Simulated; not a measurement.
System: CoSn, space group P6/mmm, 6 atoms in the cell.

```
Sn Co
1.0
     5.24604    0.00000    0.00000
    -2.62302    4.54320    0.00000
     0.00000    0.00000    4.18759
Sn Co
3 3
Direct
  0.00000 0.00000 0.00000
  0.33333 0.66667 0.50000
  0.66667 0.33333 0.50000
  0.50000 0.00000 0.00000
  0.50000 0.50000 0.00000
  0.00000 0.50000 0.00000
```

Computed with an electronic-structure code: PBE, built-in PAW, non-collinear spin, ferromagnetic start that ends with little or no moment, spin-orbit coupling, 6×6×7 k mesh, 420 eV cutoff, Fermi-Dirac smearing of 0.05 eV.

Predict the main features of the band structure. The path is Γ–M–K–Γ–A–L–H–A|L–M|K–H.

A metal: 8 spinor bands cross the Fermi level along this path (the two partners of a degenerate pair count as two). Bands cross the Fermi level on Γ–M, K–Γ, Γ–A, A–L, H–A, L–M and K–H, and not on M–K and L–H. At M the nearest levels lie 0.45 eV below and 0.69 eV above the Fermi level.

The cell is at 4 GPa in this functional. The cell is a database's computed one.

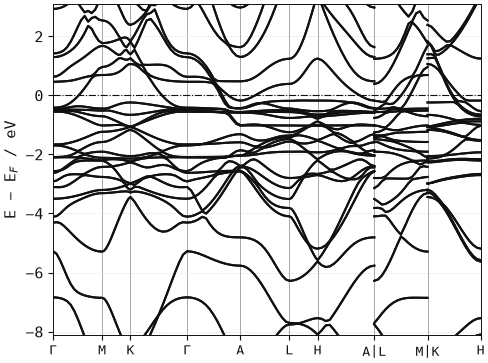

Band structure. Energies are counted from the Fermi level.

Timing: the PBE band structure with spin-orbit coupling behind this (6 atoms in its input) took 16 min of wall time on 2 threads of Arm Neoverse V2, with a peak memory of 2.4 GiB. The host was shared, so the time is rough. The program was a development build.
